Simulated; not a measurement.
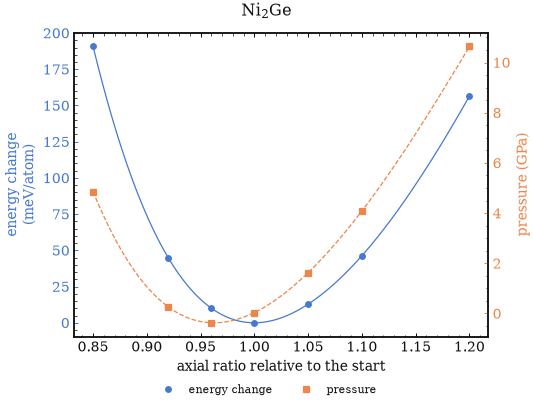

Plotted: energy change and pressure against relative axial ratio for Ni₂Ge, space group P6_3/mmc (No. 194).

Cell as given: a = 3.972 Å, b = 3.972 Å, c = 5.014 Å, α = 90.00°, β = 90.00°, γ = 120.00°; 6 atoms.

How it was computed, with an electronic-structure code: deformation of a crystal at fixed volume, lengths along the axis scaled against those across it, fractional coordinates fixed, by plane-wave density functional theory with PAW datasets, free energies less that of the undisturbed cell, pressure positive in compression; scalar-relativistic. Level: PBEsol, no spin polarisation.

- wave cutoff: 420 eV
- k mesh: 18×18×10
- occupations: Gaussian
- smearing width: 0.15 eV
- k shift: (0, 0, 0) (mesh steps)
- start: relaxed
- path: axial
- axis direction: (0, 0, 1) (Cartesian unit vector)

The numbers behind the figure:

```
axial ratio relative to the start  energy change (meV/atom)  pressure (GPa)
                             0.85                       191             4.9
                             0.92                        45             0.3
                             0.96                        10            -0.4
                             1.00                         0             0.0
                             1.05                        13             1.6
                             1.10                        46             4.1
                             1.20                       156            10.6
```

Keep in mind: no spin polarisation, a magnetic state may lie lower; the atomic fractions, and in a volume scan the shape, are frozen while scaling, which makes layered, chain and framework solids too stiff.

Timing: 7 of the runs behind this (PBEsol single point; inputs of 6 atoms) took 35 to 49 s of wall time each (median 39 s), on one thread of Intel Xeon Platinum 8375C (Ice Lake). Launch command: `dft run input.yaml --threads 1 --pin off --max-ram 2560MiB --backend cpu --events-out ev --progress --plain --runs-dir out`. The hosts were shared, so the times are rough. The program was a development build.
